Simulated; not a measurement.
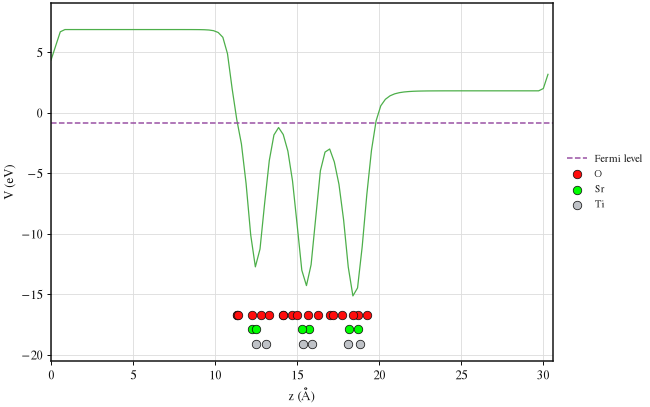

Plane-averaged electrostatic potential energy of an electron across the slab; circles at the bottom mark the heights of the atoms. System: SrTiO₃ (slab), 30 atoms in the cell. Computed with an electronic-structure code: DFT PBE, scalar-relativistic, plane waves, PAW, no spin polarisation, 7×3×1 k mesh, 420 eV cutoff.

The work function is 2.64 eV at the right face and 7.71 eV at the left. The vacuum level is 5.07 eV higher at the left than at the right, so the slab carries a dipole along its normal; the ramp in the vacuum, at or near the edge of the plot, is the dipole correction that keeps each side flat. The outermost atoms are 7.9 Å apart, which leaves 22.7 Å of vacuum in a cell 30.6 Å high.

The atoms aren't at rest in this cell (largest force 5.7 eV/Å), so the relaxed material can differ.

The PBE single point behind this (30 atoms in its input) needed 2.1 min on 8 threads of Intel Xeon at 2.5 GHz (Skylake/Cascade Lake), with a peak memory of 6.6 GiB. The host was shared with other jobs. The program was a development build.
